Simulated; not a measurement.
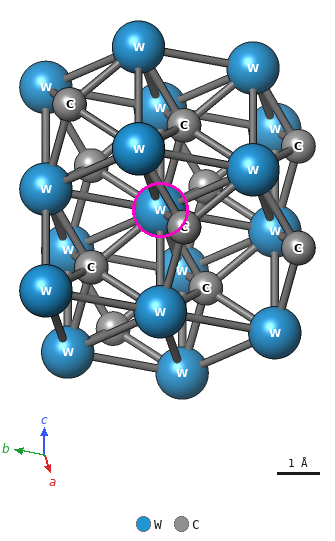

Perfect WC. A ball-and-stick model of the atoms within 4.5 Å of one point, in a slice 5.0 Å thick across the line of sight, seen from a free direction.

Level of theory: DFT PBE, scalar-relativistic, plane waves, PAW. (plane-wave cutoff 420 eV; k-point mesh 7 × 8 × 8; occupations gaussian; smearing width 0.1 eV; no spin polarisation) The cell is small and the k-mesh coarse, so the numbers are rough. The axes drawn are those of the host's conventional cell.

A tungsten atom is taken out (a vacancy) at the ringed place, in charge state 0. The supercell has 16 sites, and the atoms are relaxed at the host's cell.

> Predict the relaxed surroundings of the defect.

Around the empty W site the host had 6 C at 2.21 Å; after relaxation the nearest atoms are 6 C at 2.30 Å. Of the host's atoms, a carbon atom moves furthest from its site, by 0.10 Å. Relaxing the atoms from the host's sites lowers the energy by 0.60 eV. At a tolerance of 0.02 Å the relaxed supercell has space group P-6m2.

The relaxed defect, seen from the same direction:

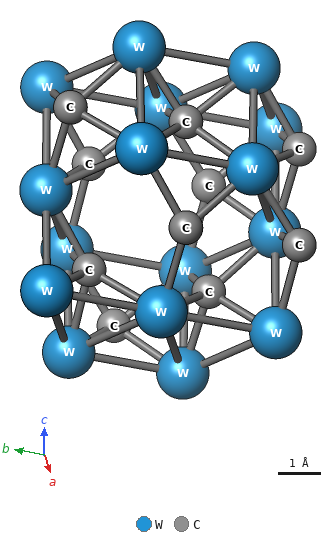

Wall-clock times, where recorded: PBE single point (16 atoms), 10 s; PBE relaxation (15 atoms), 66 s. They ran on 4 threads of Intel Xeon at 2.7 GHz. The times give a sense of scale, and aren't a controlled comparison. The machines were shared with other jobs. The program was a development build.
